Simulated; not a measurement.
## TiO$_{2}$: single-point calculation (part 1 of 2)

The run: single-point calculation of TiO$_{2}$ (slab, 15 atoms in the cell). Method and program: DFT PBE, scalar-relativistic, plane waves, PAW, no spin polarisation.

The structure derives from an entry of the Crystallography Open Database. Figures and captions count atoms from 1; the log counts them from 0 in places.

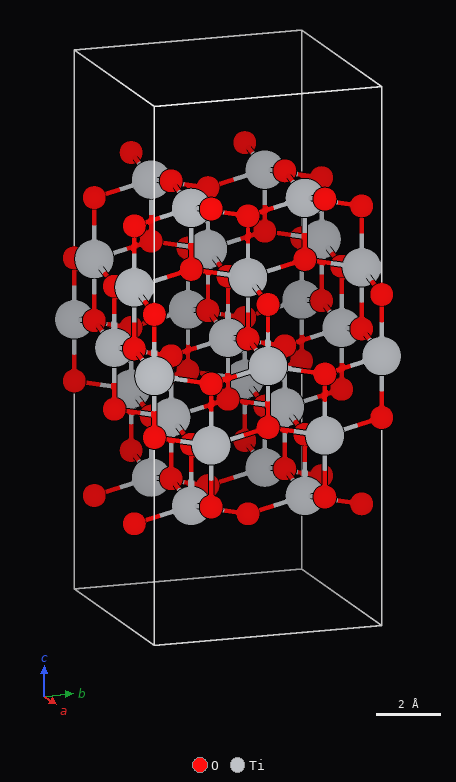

Figure 1. The structure as given in the input (ball-and-stick view of the 2 × 2 repeat of the cell, with the vacuum cut short, seen slightly off an axis). Near neighbours in the crystal (not all of them lie inside the picture): O has 2 Ti at 1.95 Å; Ti has 5 O at 1.95 to 2.00 Å; O has 3 Ti at 1.95 to 2.00 Å; Ti has 6 O at 1.95 to 2.00 Å.

**Input**
```yaml
crystal:
  lattice:
    - [3.7992165382, 0.0, 0.0]
    - [0.0, 3.7992165382, 0.0]
    - [0.0, 0.0, 25.5407559876]
  atoms:
    - { symbol: O, position: [0.5, 0.0, 0.2936483166] }
    - { symbol: Ti, position: [0.5, 0.5, 0.3101658796] }
    - { symbol: O, position: [0.0, 0.5, 0.3266834425] }
    - { symbol: O, position: [0.5, 0.5, 0.3885653768] }
    - { symbol: Ti, position: [0.0, 0.5, 0.4050829398] }
    - { symbol: O, position: [0.0, 0.0, 0.4216005028] }
    - { symbol: O, position: [0.0, 0.5, 0.483482437] }
    - { symbol: Ti, position: [0.0, 0.0, 0.5] }
    - { symbol: O, position: [0.5, 0.0, 0.516517563] }
    - { symbol: O, position: [0.0, 0.0, 0.5783994972] }
    - { symbol: Ti, position: [0.5, 0.0, 0.5949170602] }
    - { symbol: O, position: [0.5, 0.5, 0.6114346232] }
    - { symbol: O, position: [0.5, 0.0, 0.6733165575] }
    - { symbol: Ti, position: [0.5, 0.5, 0.6898341204] }
    - { symbol: O, position: [0.0, 0.5, 0.7063516834] }
basis:
  ecutwfc: 420
kpoints:
  mp_grid: { grid: [7, 7, 1] }
hamiltonian:
  xc: pbe
scf:
  occupations: { method: gaussian, width: 0.05 }
output:
  forces: true
  stress: true
  eigenvalues: true
  write_density: true
  write_potential: true
  elf: true
  volumetric_format: npy
efield:
  axis: 3
  dipole_correction: true
```

Command:
```bash
dft run input.yaml --threads 2 --pin off --max-ram 5120MiB --backend cpu --events-out ev --progress --plain --runs-dir out
```

**Output**
```
Engine: dft, x86_64-unknown-linux-gnu
Pseudopotentials: kind: paw
Pseudopotential: O, paw, valence charge 6, recommended cutoff 420 eV (normal), O.paw
Pseudopotential: Ti, paw, valence charge 12, recommended cutoff 420 eV (normal), Ti.paw
Functional definition: PBE
  parameter kappa = 0.804
  parameter beta = 0.06672455060314922
  exchange = pbe_x(kappa = kappa, mu = beta*pi^2/3)
  correlation = pbe_c(beta = beta)
Crystal: 15 atoms, lattice volume = 368.656 Å³
Basis set: ecut = 420 eV, 7205 PW (Γ), exchange–correlation on 54×54×360 points (8 copies of the dense FFT grid, shifted against one another)
Bands: 75, of which v1, the nominal top of the filled ones, is band 60 counted from 1 (59 counted from 0)
Symmetry: 4 space group operations
k-points: 16 of 49
Non-local potential: O, projectors of the file, l = 0: 2, l = 1: 2, l = 2: 1
Non-local potential: Ti, projectors of the file, l = 0: 3, l = 1: 2, l = 2: 3, l = 3: 1
PAW form: soft (Blöchl's): semilocal exchange-correlation on the pseudo side does not see the compensation charge
PAW one-centre angular grid: O, 110 points (default); XC on 64 Gauss nodes
PAW one-centre angular grid: Ti, 590 points (default); XC on 64 Gauss nodes
Initial density: superposition of atomic densities (neutral atoms: chi_scale 0, normalization atom), corrected by the library's trained network
Initial wavefunctions: pseudopotential atomic-orbital guess
Functional: x = pbe(κ = 0.804, μ = 0.2195149727645171), c = pbe(β = 0.06672455060314922)
SCF iter   1: F=—  HF=-18191.775674 eV  |F-HF|=—  |Δ(HF+E_count)|=         —  Δρ=2.61e-3  dr2=1.38e-2  ethr=1.77e-3  p=0.000 e·Å  D=1.10e-13 V/Å  ΔV_dip=-0.00 eV  dr2_dipole=2.09e-9  V_vac-E_F(+/−)=4.85/4.85 eV  ⟨swp⟩=5.4  Hψ=4582  notcnv=0
efield: sawtooth ramp at fractional position 0.9500 (placed from the atoms, in the widest stretch of the axis that holds none; the zero of the levels goes with the place), width 0.1000; the density the first Hamiltonian is built on has a dipole p = 0.000 e·Å; the dipole correction subtracts the counter field D = 1.10e-13 V/Å, which shifts the + side's vacuum level by -0.00 eV against the − side's; the planar-averaged density in the ramp window peaks in size at 3.4e-5 e/Å³
preconditioner: auto → Resta (q_TF=auto, 2.263 Å⁻¹)  ε∞=4.5  [insulator: Δε(μ)=1.585 eV  Ē_g=9.252 eV  σ=0.050 eV  W_gap=1.00  n_scr=70 (ndim 8)  ℏωp=17.3 eV  f_vac=0.502  D(μ)=0.00/eV (n_scr^D=0)  ε∞_Penn≈4.5  vacuum switching on, ρ_ref=6.2e-3 e/Å³]
SCF iter   2: F=—  HF=-18191.780528 eV  |F-HF|=—  |Δ(HF+E_count)|=   4.85e-3  Δρ=1.47e-3  dr2=4.74e-3  ethr=1.15e-5  p=0.000 e·Å  D=4.68e-6 V/Å  ΔV_dip=-0.00 eV  dr2_dipole=1.02e-9  V_vac-E_F(+/−)=4.91/4.91 eV  ⟨swp⟩=2.6  Hψ=2596  notcnv=0  defer=29
SCF iter   3: F=—  HF=-18191.782232 eV  |F-HF|=—  |Δ(HF+E_count)|=   1.70e-3  Δρ=9.78e-4  dr2=3.77e-3  ethr=3.95e-6  p=0.000 e·Å  D=8.29e-7 V/Å  ΔV_dip=-0.00 eV  dr2_dipole=6.19e-12  V_vac-E_F(+/−)=4.96/4.96 eV  ⟨swp⟩=2.0  Hψ=1596  notcnv=0  defer=29
SCF iter   4: F=—  HF=-18191.782440 eV  |F-HF|=—  |Δ(HF+E_count)|=   2.08e-4  Δρ=2.97e-4  dr2=4.41e-4  ethr=3.14e-6  p=-0.000 e·Å  D=-1.41e-6 V/Å  ΔV_dip=0.00 eV  dr2_dipole=2.73e-10  V_vac-E_F(+/−)=5.00/5.00 eV  ⟨swp⟩=2.0  Hψ=1596  notcnv=0  defer=29
SCF iter   5: F=—  HF=-18191.782414 eV  |F-HF|=—  |Δ(HF+E_count)|=   2.62e-5  Δρ=1.53e-4  dr2=1.10e-4  ethr=3.68e-7  p=-0.000 e·Å  D=-1.68e-7 V/Å  ΔV_dip=0.00 eV  dr2_dipole=5.61e-12  V_vac-E_F(+/−)=5.01/5.01 eV  ⟨swp⟩=2.0  Hψ=1553  notcnv=0  defer=29
SCF iter   6: F=—  HF=-18191.782413 eV  |F-HF|=—  |Δ(HF+E_count)|=   1.05e-6  Δρ=7.37e-5  dr2=2.89e-5  ethr=9.16e-8  p=0.000 e·Å  D=7.21e-7 V/Å  ΔV_dip=-0.00 eV  dr2_dipole=2.21e-11  V_vac-E_F(+/−)=5.02/5.02 eV  ⟨swp⟩=2.0  Hψ=1564  notcnv=0  defer=29
SCF iter   7: F=—  HF=-18191.781500 eV  |F-HF|=—  |Δ(HF+E_count)|=   9.13e-4  Δρ=4.59e-5  dr2=6.85e-6  ethr=2.41e-8  p=0.000 e·Å  D=2.55e-7 V/Å  ΔV_dip=-0.00 eV  dr2_dipole=3.00e-12  V_vac-E_F(+/−)=5.03/5.03 eV  ⟨swp⟩=2.0  Hψ=1964  notcnv=0  defer=29
SCF iter   8: F=—  HF=-18191.781500 eV  |F-HF|=—  |Δ(HF+E_count)|=   1.14e-7  Δρ=1.88e-5  dr2=1.19e-6  ethr=5.71e-9  p=0.000 e·Å  D=2.18e-8 V/Å  ΔV_dip=-0.00 eV  dr2_dipole=5.64e-15  V_vac-E_F(+/−)=5.04/5.04 eV  ⟨swp⟩=2.0  Hψ=1732  notcnv=0  defer=29
SCF iter   9: F=—  HF=-18191.781500 eV  |F-HF|=—  |Δ(HF+E_count)|=   2.97e-7  Δρ=6.35e-6  dr2=1.36e-7  ethr=9.90e-10  p=-0.000 e·Å  D=-1.59e-8 V/Å  ΔV_dip=0.00 eV  dr2_dipole=4.28e-14  V_vac-E_F(+/−)=5.04/5.04 eV  ⟨swp⟩=2.0  Hψ=1557  notcnv=0  defer=29
SCF iter  10: F=-18191.781500 eV  HF=-18191.781500 eV  |F-HF|=1.68e-8  |Δ(HF+E_count)|=   3.93e-8  Δρ=3.59e-6  dr2=4.69e-8  ethr=8.33e-11  p=0.000 e·Å  D=2.03e-8 V/Å  ΔV_dip=-0.00 eV  dr2_dipole=2.85e-14  V_vac-E_F(+/−)=5.04/5.04 eV  ⟨swp⟩=14.7  Hψ=8384  notcnv=0
SCF 1 converged in 10 iterations: F = -18191.781500 eV  dr2 = 4.69e-8
  greatest PAW one-centre occupation: 0.999 electrons in one spin orbital (limit 2), on the Ti atom at site 7 (counted from 0), in its partial waves of l = 0
```

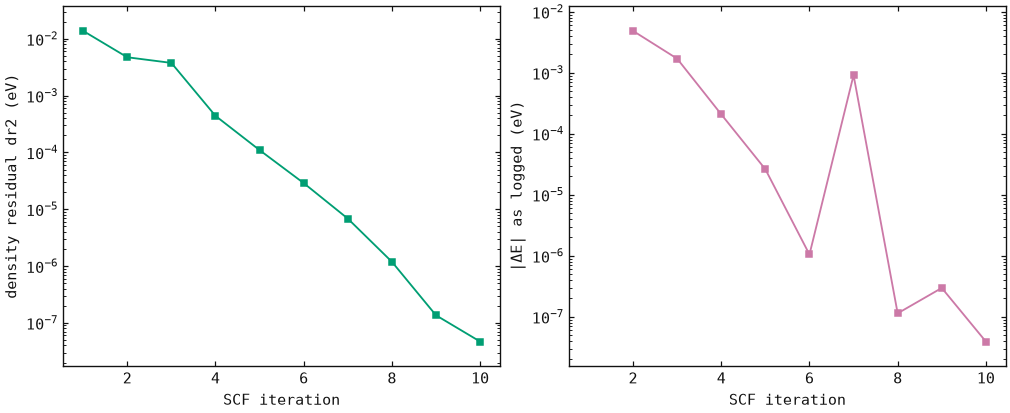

Figure 2. Convergence of the self-consistent field: density residual dr2 and size of the energy change against the SCF iteration. The residual falls at every step.

```
WARN: The output density's exchange-correlation potential varies sharply where the density is thin. Do not read a vacuum level from v_tot or v_xc, or from such a field of the output density. On a cell that repeats whose density bears no net charge and no dipole along the vacuum's axis use v_es (v_loc + v_h of the components); under efield.dipole_correction with no amplitude use v_es + v_field, which holds any external_charges[].barrier, or the levels of the report's work_function block, which leave it out; under a non-zero efield.amplitude the vacuum is tilted and has no level; on a cell that repeats and bears such a dipole with no correction it is tilted too, and efield.dipole_correction with no amplitude gives each side of its ramp a level where efield: is served; in a cell that repeats whose density bears a net charge (total_charge, or a fill off its count) it is curved and has none; of a slab under crystal.periodic whose density bears no net charge use v_es, which has a level on each side, short of where the two are joined; of another it falls or rises all the way out and has none; of a slab beside external_charges read slab_vacuum_level instead, which it has where they leave it neutral. The grid or the basis barely resolves most such structure, and the values can differ between equally converged runs; as a rule a tighter scf.convergence.dr2_threshold does not remove it. Where the density itself ripples (under the LDA too) a higher basis.ecutwfc lessens it. The files hold the spikes' plane waves up to the density's cutoff. Files: v_tot_of_output_density and the like, and their columns of v_z.tsv (output.write_potential); v_xc_of_output_density and the like, and their columns of v_comp_z.tsv (output.write_potential_components). Measured: with its Gaussian average of σ = 0.25 Å subtracted twice, the exchange-correlation potential is over 0.1 eV at 132 of the grid points where the equally averaged density (valence and model cores) is under 1e-3 e/Å³, and 0.259 eV at the most among them, at an averaged density of 6.0e-7 e/Å³. The input density's (outcome.potential() and, of a run that writes arrays, v_tot and v_xc) is over 0.1 eV, so measured, at 26 points of its own thin density, 0.188 eV at the most. See output.write_potential in the manual, Limitations
SCF converged after 10 iterations
Free energy (F): -18191.781500 eV
Harris-Foulkes:  -18191.781500 eV  (|F-HF|=1.68e-8)
Internal energy: -18191.781500 eV  (E = F + TS)
E sigma→0 (E₀):  -18191.781500 eV
Fermi energy:    1.275822 eV
Dipole field:    D = -0.000000 V/Å  (p = -0.000000 e·Å, saw-weighted, corrected)
Work function:   Φ+ = 5.0361 eV   Φ− = 5.0361 eV
Levels:          The Fermi level and band energies are counted from a zero that moves with the ramp; work functions are not
--- Per-component energies (eV) ---
  E_band       = -2005.906427
  E_kinetic    = 3100.484414
  E_local      = -117282.064727  (includes V_loc(G=0)·N_el)
  E_nonlocal   = 492.477536
  E_hartree    = 57211.656706
  E_xc         = -1226.196788
  E_vxc        = -1552.165642  (∫ρ·V_xc dr)
  E_paw        = -6803.628550  (= ΣΔE_a)
  E_vpaw       = -1187.986777  (= ΣTr[D̂ρ^β])
  E_aug_tail   = 0.025256  (compensation charges beyond the density's cutoff)
  E_efield     = 0.000000  (sawtooth field / dipole correction)
  E_vefield    = 0.000000  (∫n·V_field dr)
  E_ewald      = 46315.464653
  E_smearing   = -0.000000  (= −TS)
  E_closure    = 0.000000  (closes the sum)
  Σ components = -18191.781500   (vs F -18191.781500, Δ=0.00e0)
```

The PBE single point behind this (15 atoms in its input) took 52 s of wall time on 2 threads of Intel Xeon at 2.5 GHz (Skylake/Cascade Lake), with a peak memory of 0.85 GiB. The host was shared with other jobs. The program was a development build.
